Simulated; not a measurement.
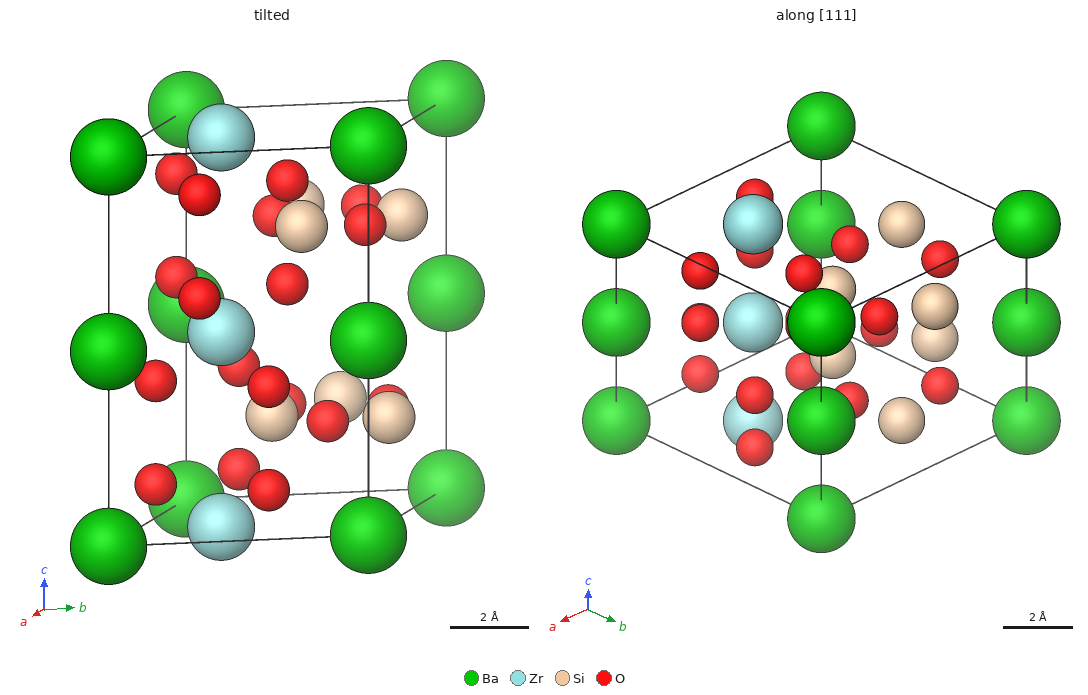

Spheres-only drawing of the structure, looking slightly off an axis and along [111]. Atoms at the boundary of the conventional unit cell (the box) are drawn once for each face, edge or corner they touch.

It has the composition BaZrSi3O9. It is primitive hexagonal, space group P-6c2 (No. 188). Content of the cell: 2 Ba, 2 Zr, 6 Si, 18 O (Z = 2).

Provenance: a structure listed in the Materials Project. Earlier steps of the study may have refined or changed the cell and positions. It was run through an electronic-structure code as a DFT input.

Run time: the run behind this (28 atoms in its input) took 70 s of wall time on one thread of Arm Neoverse V1. The host was shared, and the program was a development build.
